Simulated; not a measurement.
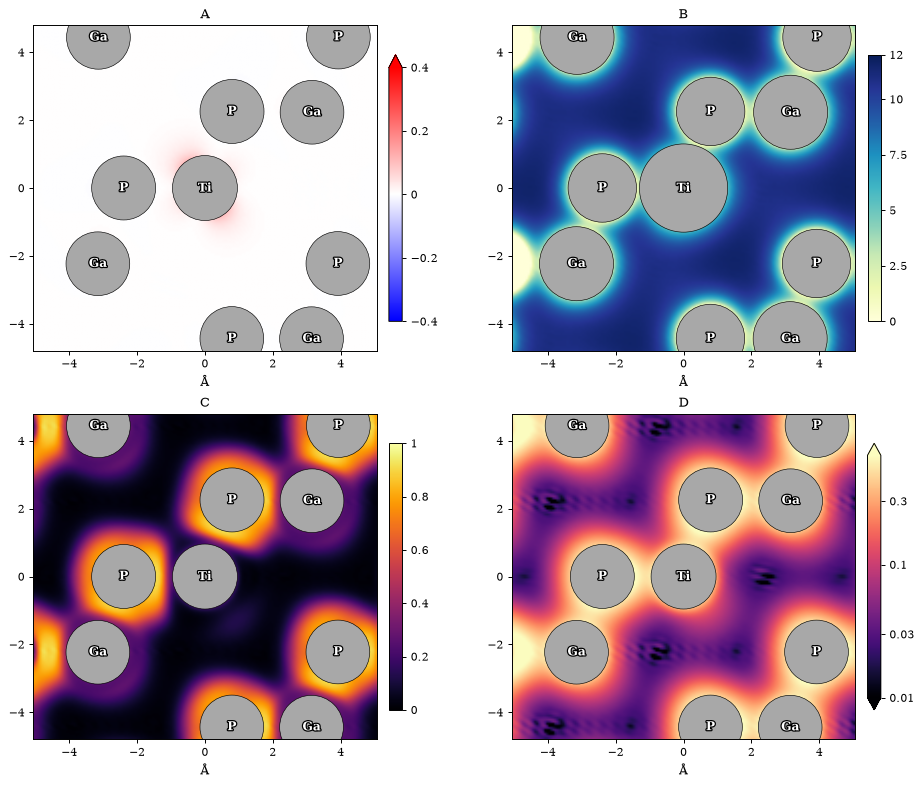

TiGa₁₅P₁₆ (cell with a defect): 4 fields on the (11̄0) plane of the calculation cell, with unlabelled colour scales. Grey discs cover the atomic cores.

Spin-polarised.

All numbers below come from an electronic-structure code, DFT PBEsol, scalar-relativistic, plane waves, PAW.

```xyz
32
Lattice="-5.4384 5.4384 -5.4384 5.4384 -5.4384 -5.4384 -5.4384 -5.4384 5.4384" Properties=species:S:1:pos:R:3 pbc="T T T"
Ti   -2.7123   -0.0043   -2.7190
Ga   -2.7162   -2.7362    0.0125
Ga   -8.1527   -0.0035   -2.7203
Ga   -0.0082   -2.7086   -8.1597
Ga   -8.1529   -2.7080   -0.0151
Ga   -0.0084   -5.4414   -5.4263
Ga    0.0182   -8.1480   -2.7193
Ga   -2.7139   -0.0051   -8.1577
Ga   -5.4188   -5.4425   -5.4243
Ga   -2.7148   -2.7358   -5.4531
Ga   -2.7128   -5.4423   -2.7179
Ga    0.0189   -2.7373   -2.7193
Ga   -2.7144   -8.1479    0.0121
Ga   -0.0069   -5.4395   -0.0135
Ga   -5.4482   -2.7360   -2.7208
Ga   -5.4199   -5.4425   -0.0137
P     1.3422   -4.0598   -6.7778
P     1.3699   -6.7954   -4.0802
P    -4.0750   -4.0891    4.0722
P    -1.3600   -1.3579   -6.7975
P    -4.0661   -6.8022   -4.0723
P    -1.3610   -4.0811   -4.0736
P    -1.3590   -6.8024   -1.3641
P    -4.0662    1.3501   -6.7981
P     4.0767   -4.0893   -4.0805
P    -4.0960   -1.3851   -4.1010
P    -4.0688   -4.0813   -1.3667
P    -1.3305   -1.3867   -1.3363
P    -4.0750   -6.7962    1.3655
P    -6.7926    1.3510   -4.0737
P    -6.7922   -1.3562   -1.3671
P    -6.7718   -4.0586    1.3354
```

**Match the panels to the quantities (electron localisation function, electrostatic potential energy of an electron, spin density and valence pseudo-density).**

Panel A: spin density (confined to the magnetic sites and close to zero elsewhere). Panel B: electrostatic potential energy of an electron (low next to the atoms, rising into the space between them). Panel C: electron localisation function. Panel D: valence pseudo-density. From the grid: Ga–P (2.36 Å): ρ at the midpoint is about 0.53 e/Å³; the ELF peaks at about 0.90 in the valence shell of P, 0.9 Å from its nucleus, and is about 0.75 at the midpoint.

Time and hardware: the PBEsol relaxation behind this (32 atoms in its input) took 6.7 min on 4 threads of Intel Xeon at 2.7 GHz, with a peak memory of 2.6 GiB. Command: `dft run input.yaml --threads 4 --pin off --max-ram 8192MiB --backend cpu --events-out ev --progress --plain --runs-dir out`. The host was shared, and the program was a development build.
